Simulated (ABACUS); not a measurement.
# Electronic-structure run of SnS₂ (part 2 of 2)

The same run, continued: SnS₂ (P-3m1, 3 atoms in the cell); Kohn-Sham DFT of a periodic cell, r2SCAN, SG15 ONCV 1.2 PBE, no spin polarisation (ABACUS 3.10.1); cutoff 1142.88 eV, fermi-dirac of 0.05 eV. The structure derives from an entry of the Crystallography Open Database. It belongs to a series of runs on one base structure; here: bands on the converged density.

Geometry of the input (Å; fractional positions):
```
3.6390  0.0000  0.0000
-1.8195  3.1515  0.0000
0.0000  0.0000  5.8680
Sn 0.0000  0.0000  0.0000
S  0.6667  0.3333  0.7500
S  0.3333  0.6667  0.2500
```

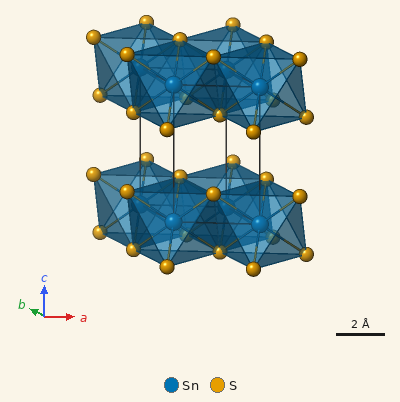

**Figure 1.** The input geometry (polyhedral view of the cell of the calculation, seen slightly off an axis; polyhedra are completed across the faces of the cell).

**What the program printed, continued**
```
 PW ALGORITHM --------------- ION=   1  ELEC=   1--------------------------------

 k(1/93) Iter steps (avg)=31 threshold=1e-07
 k(2/93) Iter steps (avg)=24 threshold=1e-07
 k(3/93) Iter steps (avg)=18 threshold=1e-07

 k(4/93) Iter steps (avg)=19 threshold=1e-07

 k(5/93) Iter steps (avg)=18 threshold=1e-07

 k(6/93) Iter steps (avg)=19 threshold=1e-07
 k(7/93) Iter steps (avg)=21 threshold=1e-07
 k(8/93) Iter steps (avg)=29 threshold=1e-07

 k(9/93) Iter steps (avg)=34 threshold=1e-07
 k(10/93) Iter steps (avg)=26 threshold=1e-07
 k(11/93) Iter steps (avg)=23 threshold=1e-07
 k(12/93) Iter steps (avg)=21 threshold=1e-07

 k(13/93) Iter steps (avg)=25 threshold=1e-07
 k(14/93) Iter steps (avg)=29 threshold=1e-07

 k(15/93) Iter steps (avg)=42 threshold=1e-07

 k(16/93) Iter steps (avg)=43 threshold=1e-07

 k(17/93) Iter steps (avg)=50 threshold=1e-07
 k(18/93) Iter steps (avg)=28 threshold=1e-07
 k(19/93) Iter steps (avg)=25 threshold=1e-07
 k(20/93) Iter steps (avg)=28 threshold=1e-07
 k(21/93) Iter steps (avg)=26 threshold=1e-07
 k(22/93) Iter steps (avg)=28 threshold=1e-07
 k(23/93) Iter steps (avg)=27 threshold=1e-07
 k(24/93) Iter steps (avg)=27 threshold=1e-07
[... levels at 24 k points of this process ...]

 Density error is 0.00000000000
                          Error Threshold = 1.00000000000e-07
----------------------------------------------------------
     Energy           Rydberg                 eV
----------------------------------------------------------
 E_KohnSham     -160.8585273825      -2188.5925442912
 E_KS(sigma->0) -160.8585273796      -2188.5925442516
 E_Harris       -160.8585273825      -2188.5925442912
 E_band         -7.6675196003        -104.3219560912
 E_one_elec     -64.2421019121       -874.0586375012
 E_Hartree      44.0887858393        599.8587053165
 E_xc           -23.1325239154       -314.7341343713
 E_Ewald        -117.5726873885      -1599.6584776562
 E_entropy(-TS) -0.0000000058        -0.0000000791
 E_descf        0.0000000000         0.0000000000
 E_exx          0.0000000000         0.0000000000
 E_Fermi        0.5829078103         7.9308676292
----------------------------------------------------------

 charge density convergence is achieved
 final etot is -2188.5925443 eV
 EFERMI = 7.9308676292 eV

 STATE ENERGY(eV) AND OCCUPATIONS    NSPIN == 1
 1/24 kpoint (Cartesian) = 0.0000 0.0000 0.0000 (5871 pws)
       1       -13.7082      0.0215054
       2       -13.7082      0.0215054
       3       -13.6262      0.0215054
       4       -13.6041      0.0215054
       5       -13.6041      0.0215054
       6       -7.38349      0.0215054
       7       -5.24452      0.0215054
       8        1.26137      0.0215054
       9        6.46813      0.0215054
      10        6.46813      0.0215054
      11        6.81195      0.0215054
      12        6.81195      0.0215054
      13        7.15904      0.0215054
      14        9.22396    1.26149e-13
      15        11.2515    3.09103e-31
      16        12.9296    8.21230e-46
      17        12.9296    8.21229e-46
      18        16.8956    2.92310e-80
      19        17.5061    1.45680e-85
      20        17.5061    1.45680e-85
      21        18.4022        0.00000
      22        19.2592        0.00000
      23        19.2592        0.00000

 2/24 kpoint (Cartesian) = 0.013740 0.0079328 0.0000 (5865 pws)
       1       -13.7105      0.0215054
       2       -13.7065      0.0215054
       3       -13.6248      0.0215054
       4       -13.6054      0.0215054
       5       -13.6040      0.0215054
       6       -7.35421      0.0215054
       7       -5.22248      0.0215054
       8        1.27000      0.0215054
       9        6.14931      0.0215054
      10        6.33583      0.0215054
      11        6.71841      0.0215054
      12        6.88774      0.0215054
      13        7.16803      0.0215054
      14        9.41925    2.53869e-15
      15        11.4173    1.12253e-32
      16        12.8440    4.54957e-45
      17        12.9871    2.59988e-46
      18        16.9710    6.46895e-81
      19        17.2059    5.90270e-83
      20        17.5433    6.91607e-86
      21        18.3389        0.00000
      22        18.7804        0.00000
      23        19.0999        0.00000

 3/24 kpoint (Cartesian) = 0.027480 0.015866 0.0000 (5867 pws)
       1       -13.7176      0.0215054
       2       -13.7016      0.0215054
       3       -13.6209      0.0215054
       4       -13.6088      0.0215054
       5       -13.6034      0.0215054
       6       -7.26679      0.0215054
       7       -5.15841      0.0215054
       8        1.29070      0.0215054
       9        5.50080      0.0215054
      10        6.07781      0.0215054
      11        6.38464      0.0215054
      12        6.98539      0.0215054
      13        7.16754      0.0215054
      14        9.81894    8.56914e-19
      15        11.7875    6.82269e-36
      16        12.7199    5.43573e-44
      17        13.1437    1.13455e-47
      18        16.5660    2.13032e-77
      19        17.1373    2.32463e-82
      20        17.6327    1.15698e-86
      21        18.0082        0.00000
      22        18.5067        0.00000
      23        18.9403        0.00000

 4/24 kpoint (Cartesian) = 0.041220 0.023798 0.0000 (5877 pws)
       1       -13.7292      0.0215054
       2       -13.6944      0.0215054
       3       -13.6179      0.0215054
       4       -13.6102      0.0215054
       5       -13.6020      0.0215054
       6       -7.12268      0.0215054
       7       -5.05852      0.0215054
       8        1.30570      0.0215054
       9        4.77768      0.0215054
      10        5.78400      0.0215054
      11        5.91254      0.0215054
      12        7.03941      0.0215054
      13        7.14170      0.0215054
      14        10.1158    2.26142e-21
      15        12.0192    6.62768e-38
      16        12.9413    6.49290e-46
      17        13.3544    1.67685e-49
      18        15.9437    5.42276e-72
      19        16.9598    8.08842e-81
      20        17.7397    1.36170e-87
      21        17.9804        0.00000
      22        18.3928        0.00000
      23        19.0160        0.00000

 5/24 kpoint (Cartesian) = 0.054960 0.031731 0.0000 (5889 pws)
       1       -13.7447      0.0215054
       2       -13.6863      0.0215054
       3       -13.6227      0.0215054
       4       -13.6027      0.0215054
       5       -13.5991      0.0215054
       6       -6.92476      0.0215054
       7       -4.93362      0.0215054
       8        1.27855      0.0215054
       9        4.10587      0.0215054
      10        5.40288      0.0215054
      11        5.48663      0.0215054
      12        7.05015      0.0215054
      13        7.08408      0.0215054
      14        10.1103    2.52300e-21
      15        12.1467    5.17982e-39
      16        13.4771    1.44120e-50
      17        13.5568    2.92771e-51
      18        15.4024    2.72777e-67
      19        16.6567    3.47427e-78
      20        17.9073    4.77212e-89
      21        18.2912        0.00000
      22        18.3716        0.00000
      23        19.3527        0.00000

 6/24 kpoint (Cartesian) = 0.068700 0.039664 0.0000 (5895 pws)
       1       -13.7624      0.0215054
       2       -13.6790      0.0215054
       3       -13.6291      0.0215054
       4       -13.5944      0.0215054
       5       -13.5927      0.0215054
       6       -6.67819      0.0215054
       7       -4.79983      0.0215054
       8        1.15402      0.0215054
       9        3.57615      0.0215054
      10        4.92392      0.0215054
      11        5.20657      0.0215054
      12        6.98302      0.0215054
      13        7.03015      0.0215054
      14        9.86853    3.17875e-19
      15        12.2887    3.02908e-40
      16        13.6965    1.78933e-52
      17        13.9663    8.11309e-55
      18        14.9825    1.21036e-63
      19        16.6276    6.21676e-78
      20        18.2315        0.00000
      21        18.2477        0.00000
      22        18.9289        0.00000
      23        19.8827        0.00000

[... levels at 18 further k points ...]

 --------------------------------------------
 !FINAL_ETOT_IS -2188.592544291154 eV
 --------------------------------------------

 Output bands in file: OUT.SnS2/BANDS_1.dat
```

**Standard output**
```
ABACUS v3.10.1

               Atomic-orbital Based Ab-initio Computation at UStc

192

 dft_functional readin is: MGGA_X_R2SCAN+MGGA_C_R2SCAN
 dft_functional in pseudopot file is: PBE
 Please make sure this is what you need
 dft_functional readin is: MGGA_X_R2SCAN+MGGA_C_R2SCAN
 dft_functional in pseudopot file is: PBE
 Please make sure this is what you need

%%%%%%%%%%%%%%%%%%%%%%%%%%%%%%%%%%%%%%%%%%%%%%%%%%%%%%%%%%%%%%%%%%%%%%%%%%%%%%%%%%%%%%%%%%%%%%%%%%%%%%%%%
 Warning: the number of valence electrons in pseudopotential > 4 for Sn: [Kr] 4d10 5s2 5p2
 Pseudopotentials with additional electrons can yield (more) accurate outcomes, but may be less efficient.
 If you're confident that your chosen pseudopotential is appropriate, you can safely ignore this warning.
%%%%%%%%%%%%%%%%%%%%%%%%%%%%%%%%%%%%%%%%%%%%%%%%%%%%%%%%%%%%%%%%%%%%%%%%%%%%%%%%%%%%%%%%%%%%%%%%%%%%%%%%%

 UNIFORM GRID DIM        : 45 * 45 * 72
 UNIFORM GRID DIM(BIG)   : 45 * 45 * 72
func,idMGGA_X_R2SCAN 497
func,idMGGA_C_R2SCAN 498
 ---------------------------------------------------------
 ---------------------------------------------------------
 SPIN    KPOINTS         PROCESSORS  THREADS
 1       93              4           4
 ---------------------------------------------------------
 Use plane wave basis
 ---------------------------------------------------------
 ELEMENT NATOM       XC
 Sn      1
 S       2
 ---------------------------------------------------------
 Initial plane wave basis and FFT box
 ---------------------------------------------------------
 -------------------------------------------
 NONSELF-CONSISTENT :
 -------------------------------------------
 START CHARGE      : file
 ITER       ETOT/eV          EDIFF/eV         DRHO         DKIN
 DA1     -2.18859254e+03   0.00000000e+00   0.0000e+00   0.0000e+00
```
